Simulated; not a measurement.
```xyz
30
Lattice="4.9845 0.0000 0.0000 -2.4923 4.3167 0.0000 0.0000 0.0000 13.4419" Properties=species:S:1:pos:R:3 pbc="T T T"
Ga    2.4923    1.4389    2.5370
Ga    0.0000    2.8778    7.0176
Ga    0.0000    0.0000   11.4984
Ga    0.0000    2.8778    4.1839
Ga    0.0000    0.0000    8.6645
Ga    2.4923    1.4389   13.1453
Ga    0.0000    0.0000    1.9436
Ga    2.4923    1.4389    6.4243
Ga    0.0000    2.8778   10.9049
Ga    0.0000    2.8778    0.2967
Ga    0.0000    0.0000    4.7774
Ga    2.4923    1.4389    9.2580
O     4.0057    1.4389    1.1201
O     1.5134    2.8778    5.6008
O     1.5134    0.0000   10.0814
O     1.7356    2.7496    1.1201
O    -0.7567    4.1885    5.6008
O    -0.7567    1.3106   10.0814
O     1.7355    0.1282    1.1201
O    -0.7567    1.5671    5.6008
O     1.7356    3.0061   10.0814
O     3.4711    0.0000    3.3605
O     0.9788    1.4389    7.8411
O    -1.5134    2.8778   12.3218
O    -1.7356    3.0061    3.3605
O     3.2490    0.1282    7.8411
O     0.7567    1.5671   12.3218
O     0.7567    1.3106    3.3605
O     3.2490    2.7496    7.8411
O     0.7567    4.1885   12.3218
```

Space group R-3c; started from the measured structure prototype, which need not be the ambient phase.

All numbers below come from DFT, HSE06, plane waves, PAW.

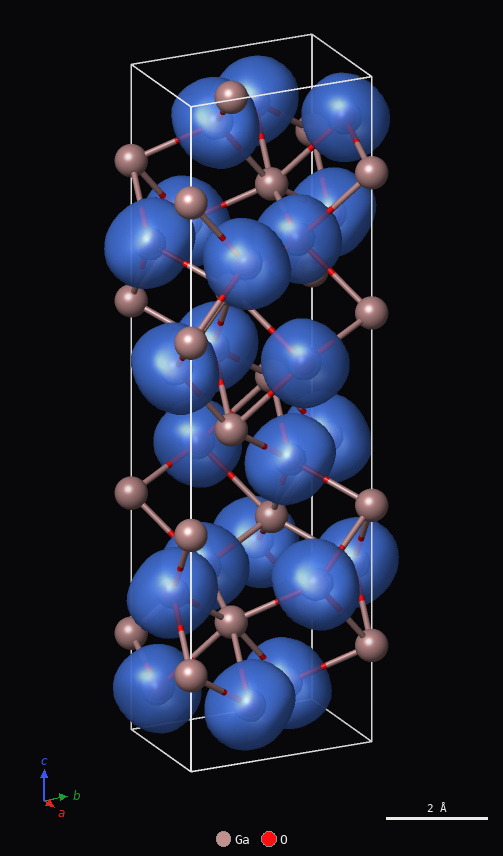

Ga2O3. Isosurface of the electron localisation function at 0.65 (blue), seen slightly off an axis. Core shells and regions of very low density are left out. Sticks mark near contacts.

> What do the ELF domains correspond to?

At this value the surface marks out 18 regions wrapped around O (the valence shell of each), counted in one cell of 30 atoms. Any copies at cell faces, edges or corners count once. Profiles from the grid: Ga–O (1.93 Å): the ELF peaks at about 0.85 in the valence shell of O, 0.6 Å from its nucleus, and is about 0.35 at the midpoint. Ga–O (2.07 Å): the ELF peaks at about 0.85 in the valence shell of O, 0.6 Å from its nucleus, and is about 0.25 at the midpoint; no localised pair shows between them.

The HSE06 single point behind this (10 atoms in its input) took 1.9 min (wall time) on 4 threads of Arm Neoverse V1, with a peak memory of 1.7 GiB. Launch command: `dft run input.yaml --threads 4 --pin off --max-ram 9216MiB --backend cpu --events-out ev --progress --plain --runs-dir out`. The host was shared, so the time is rough. The program was a development build.
